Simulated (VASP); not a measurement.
**Energy of CoO along an even scaling of the cell**

System: CoO (4 atoms in the cell).
Method: Kohn-Sham DFT of a periodic cell, PBE, VASP PAW PBE potentials, recommended, spin-polarised (VASP 6.6.1).

The 7 runs differ only in the geometry, by an even scaling of the cell at fixed fractional positions. The structure derives from a Materials Project entry.

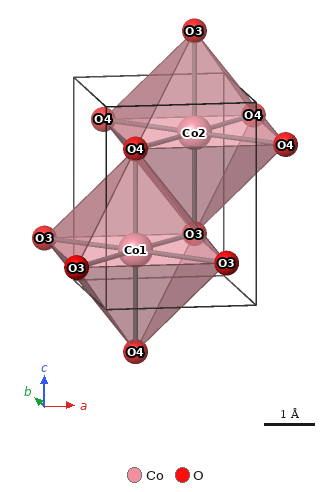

Figure 1. The structure of run 4 (polyhedral view of the reduced cell, seen slightly off an axis; polyhedra are completed across the faces of the cell; atoms are numbered from 1 in the order of the input).

**INCAR of run 4**
```
PREC     = Accurate       # precision mode
ENCUT    = 520            # plane-wave cutoff, eV
EDIFF    = 1E-7           # SCF threshold, eV
ISMEAR   = -1             # smearing method
SIGMA    = 0.05           # smearing width, eV
LREAL    = F              # projectors in reciprocal space
LASPH    = T              # aspherical terms in the spheres
NELM     = 120            # most SCF steps
ALGO     = Normal         # electronic algorithm
ISIF     = 2              # what is computed and relaxed
LWAVE    = F              # write WAVECAR
LCHARG   = T              # write CHGCAR
ISPIN    = 2              # spin polarisation
MAGMOM   = 2 2 0 0        # initial moments
LORBIT   = 11             # projections on sites
LMAXMIX  = 4              # l up to which the mixer works
GGA      = PE             # functional
LELF     = T              # ELF
LVHAR    = T            
NBANDS   = 27             # bands
```

**KPOINTS of run 4**
```
regular mesh
0
Gamma
  12 6 9
```

**POSCAR of run 4**
```
CoO
1.0
    3.0811340847      0.0000000000      0.0000000000
    0.0000000000      4.2013857869      0.0000000000
   -2.8777095433      0.0000000000      3.0785743829
Co O
2 2
Direct
    0.0000000000      0.2519510000      0.2500000000
    0.0000000000      0.7480490000      0.7500000000
    0.0000000000      0.2493930000      0.7500000000
    0.0000000000      0.7506070000      0.2500000000
```

Command:
```bash
cat potpaw_PBE.64/Co/POTCAR potpaw_PBE.64/O/POTCAR > POTCAR
mpirun -np 1 vasp_std > vasp.out
```

Run 6 has the same physical settings and fractional positions; its lattice vectors (Å) are:
```
   3.121680    0.000000    0.000000
   0.000000    4.256674    0.000000
  -2.915578    0.000000    3.119087
```

**Results, with one run withheld**

| run | volume per atom (Å³) | free energy per atom, from the lowest run given (meV) | pressure (GPa) |
| --- | --- | --- | --- |
| 1 | 9.365 | 3.25 | 4.22 |
| 2 | 9.565 | 0.00 | 0.64 |
| 3 | 9.764 | 1.06 | −2.75 |
| 4 | 9.963 | 6.19 | −5.92 |
| 5 | 10.162 | 15.13 | −8.82 |
| 6 | 10.362 | ? | ? |
| 7 | 10.561 | 42.94 | −13.70 |

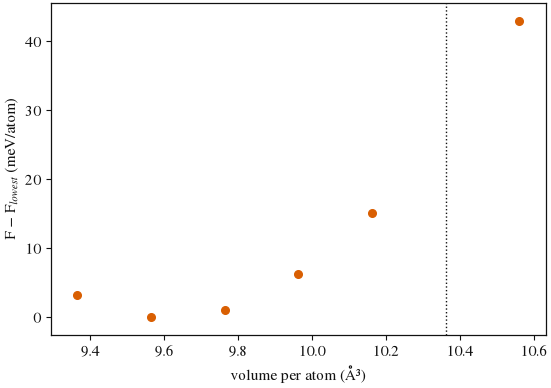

Figure 2. Free energy per atom of the runs given; the dotted line marks run 6.

What should run 6 give?

A cubic polynomial in V^(−2/3) (the Birch–Murnaghan form), fitted to the 6 runs given, misses them by at most 0.04 meV per atom. With x = V^(−2/3) − 0.21713 Å⁻², it reads F = 3.7106 − 1905.8 x + 2.3716e+05 x² − 5.5444e+05 x³ (meV per atom). At run 6 it gives 27.47 meV per atom, and the run itself gives 27.50. The slope of the fit gives a pressure −dF/dV of −11.22 GPa there, and the run prints −11.40 GPa. The two needn't agree exactly: the fit is approximate, and the printed stress carries an error of its own. The fit has its minimum at 9.612 Å³ per atom, where V d²F/dV² gives 167 GPa. Cell shape and fractional positions are held, so this is the stiffness under even scaling; the relaxed bulk modulus wasn't computed.

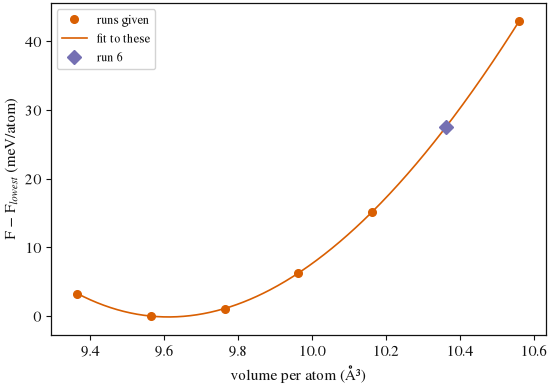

Figure 3. The fit and the withheld run.

**OSZICAR and lines of OUTCAR (run 6)**
```
N       E                     dE             d eps       ncg     rms          rms(c)
DAV:   1     0.243070000648E+03    0.24307E+03   -0.14064E+04 23976   0.137E+03
DAV:   2    -0.520331465853E+01   -0.24827E+03   -0.22214E+03 24514   0.314E+02
DAV:   3    -0.305357104472E+02   -0.25332E+02   -0.23725E+02 26305   0.111E+02
DAV:   4    -0.310669537368E+02   -0.53124E+00   -0.52910E+00 26053   0.167E+01
DAV:   5    -0.310793683879E+02   -0.12415E-01   -0.12413E-01 31198   0.241E+00    0.229E+01
DAV:   6    -0.295426489698E+02    0.15367E+01   -0.34926E+01 30133   0.837E+01    0.325E+01
DAV:   7    -0.262264160543E+02    0.33162E+01   -0.17392E+01 28566   0.711E+01    0.111E+01
DAV:   8    -0.260544566107E+02    0.17196E+00   -0.14191E+00 32800   0.138E+01    0.550E+00
DAV:   9    -0.261197796206E+02   -0.65323E-01   -0.74376E-01 36172   0.148E+01    0.468E+00
DAV:  10    -0.260116591995E+02    0.10812E+00   -0.25986E-01 33241   0.957E+00    0.130E+00
DAV:  11    -0.260013816490E+02    0.10278E-01   -0.84026E-02 34571   0.301E+00    0.525E-01
DAV:  12    -0.260082196920E+02   -0.68380E-02   -0.31226E-02 33382   0.139E+00    0.537E-01
DAV:  13    -0.260083811068E+02   -0.16141E-03   -0.17077E-03 32111   0.654E-01    0.393E-01
DAV:  14    -0.260074194063E+02    0.96170E-03   -0.97048E-04 34455   0.601E-01    0.221E-01
DAV:  15    -0.260070232406E+02    0.39617E-03   -0.95492E-04 34919   0.527E-01    0.538E-02
DAV:  16    -0.260070492066E+02   -0.25966E-04   -0.18126E-04 32076   0.150E-01    0.377E-02
DAV:  17    -0.260070581789E+02   -0.89723E-05   -0.37682E-05 35344   0.396E-02    0.356E-02
DAV:  18    -0.260070578779E+02    0.30104E-06   -0.11197E-06 25244   0.990E-03    0.359E-02
DAV:  19    -0.260070586160E+02   -0.73808E-06   -0.16005E-07 19151   0.952E-03    0.378E-02
DAV:  20    -0.260070531449E+02    0.54711E-05   -0.13543E-05 31513   0.820E-02    0.182E-02
DAV:  21    -0.260070539519E+02   -0.80697E-06   -0.61530E-06 34195   0.346E-02    0.831E-03
DAV:  22    -0.260070539874E+02   -0.35541E-07   -0.18969E-06 34715   0.177E-02    0.335E-03
DAV:  23    -0.260070540484E+02   -0.60982E-07   -0.58349E-07 17433   0.560E-03
   1 F= -.26007054E+02 E0= -.25973386E+02  d E =-.673357E-01  mag=     5.8680
[... from OUTCAR:]
  free energy    TOTEN  =       -26.00705405 eV
  energy without entropy =      -25.93971832  energy(sigma->0) =      -25.97338619
 E-fermi :   6.9660     XC(G=0): -12.0048     alpha+bet :-12.8951
  free  energy   TOTEN  =       -26.0070540484 eV
  energy  without entropy=      -25.9397183222  energy(sigma->0) =      -25.97338619
```

Wall-clock times with 4 atoms in the input: PBE single point, 6.6 min; PBE equation of state (6 runs), 6 to 7.6 min each. They ran on one MPI rank of Intel Xeon Platinum 8488C (Sapphire Rapids). This isn't a like-for-like benchmark. The hosts were shared with other jobs, which can slow a run.
